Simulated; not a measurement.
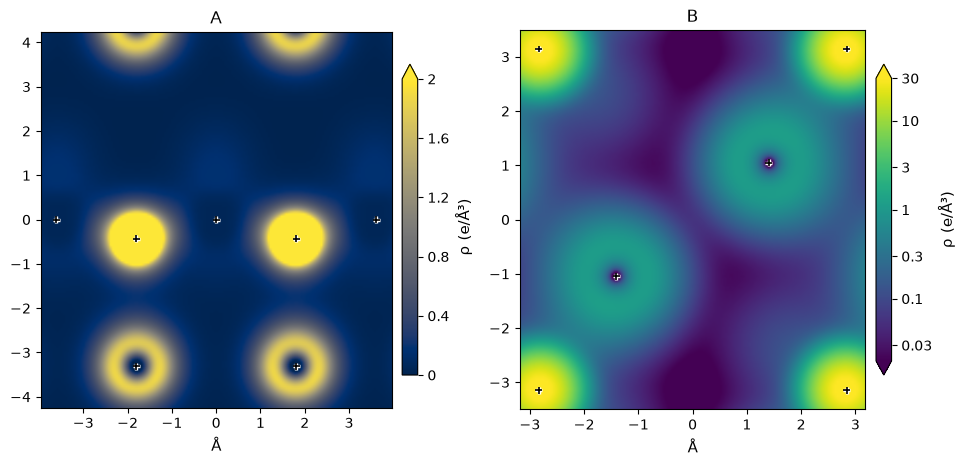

The valence pseudo-density of 2 systems, each on a plane through atoms (crosses mark nuclei in the plane).

The calculation used DFT, HSE06, plane waves, PAW.

System 1: AlClO, the (100) plane of the conventional cell. Space group Pmmn; started from the measured structure prototype, which need not be the ambient phase.

System 2: HfS2, the (110) plane of the conventional cell. Space group P-3m1; a structure from a database of computed crystals, not necessarily the ambient phase; started from the database structure prototype, which need not be the ambient phase; changed on purpose from its base cell (uniaxial z strain -3.5%); computed pressure about 2 GPa in this cell.

Question: Which map belongs to which system?

Answer: Panel A is system 1, AlClO: the plane holds Al, Cl and O. Al–O (1.86 Å): ρ at the midpoint is about 0.65 e/Å³. Panel B is system 2, HfS2: the plane holds Hf and S. Hf–S (2.54 Å): ρ at the midpoint is about 0.47 e/Å³.

Timing: of two timed runs behind this (HSE06 single point; inputs of 3 to 6 atoms), the shorter took 62 s of wall time and the longer 96 s, on 4 threads of Arm Neoverse N1. The hosts were shared, and the program was a development build.
